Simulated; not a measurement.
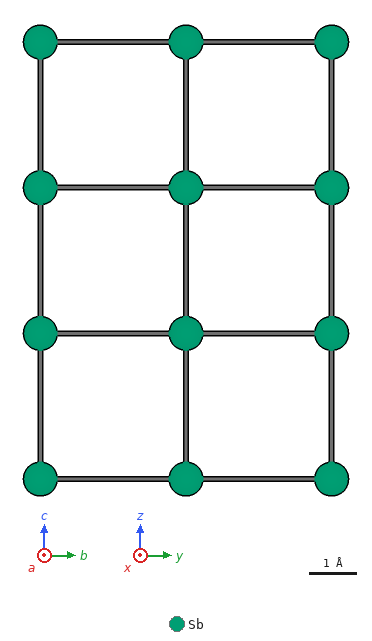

Energy scan for a crystal of Sb (Pm-3m), in which the cell is strained in shear in the yz plane, with the atoms kept at their fractional coordinates. x, y and z are the Cartesian axes of the input. The picture shows the reference cell. A ball-and-stick model of the cell of the calculation, repeated 3 × 2 × 3 with one cell outlined, seen along the a axis.

These are results of DFT PBEsol, scalar-relativistic, plane waves, PAW, not measurements. (plane-wave cutoff 420 eV; k-point mesh 16 × 16 × 16; occupations gaussian; smearing width 0.15 eV; no spin polarisation). Energies (free energies at the smearing named) are counted from the cell as listed in its source, which wasn't relaxed.

Input
```yaml
crystal:
  lattice:
    - [3.16, 0.0, 0.0]
    - [0.0, 3.16, 0.0]
    - [0.0, 0.0, 3.16]
  atoms:
    - { symbol: Sb, position: [0.0, 0.0, 0.0] }
basis:
  ecutwfc: 420
kpoints:
  mp_grid: { grid: [16, 16, 16] }
hamiltonian:
  xc: pbesol
scf:
  occupations: { method: gaussian, width: 0.15 }
output:
  forces: true
  stress: true
  eigenvalues: true
```

### Predict the energy profile (the strain: −0.0600, −0.0450, −0.0300, −0.0150, 0.0000, 0.0150, 0.0225, 0.0300, 0.0375, 0.0450, 0.0525, 0.0600).

```tsv
engineering shear strain	E − E(ref) (meV/atom)
−0.0600	4.53
−0.0450	2.63
−0.0300	1.21
−0.0150	0.31
0.0000	0.00
0.0150	0.31
0.0225	0.69
0.0300	1.21
0.0375	1.86
0.0450	2.63
0.0525	3.52
0.0600	4.53
```

Points that are alike by symmetry were computed once.

Of the computed points the lowest is at the strain 0.00, 0.00 meV/atom. At the ends of the scan the energy is 4.53 meV/atom (−0.06) and 4.53 meV/atom (0.06). The unrelaxed reference is under a pressure of −4.9 GPa. The distortion takes the space group from Pm-3m to Cmmm. At the strain −0.06 the cell of the drawing goes b 3.160 → 3.161 Å, c 3.160 → 3.161 Å, α 90.0° → 93.4°.

Timing: 8 of the runs behind this (PBEsol single point) took 4.9 to 21 s of wall time each (median 21 s), on one thread of Arm Neoverse V1 (where recorded). Some hosts were shared with other jobs. The program was a development build.
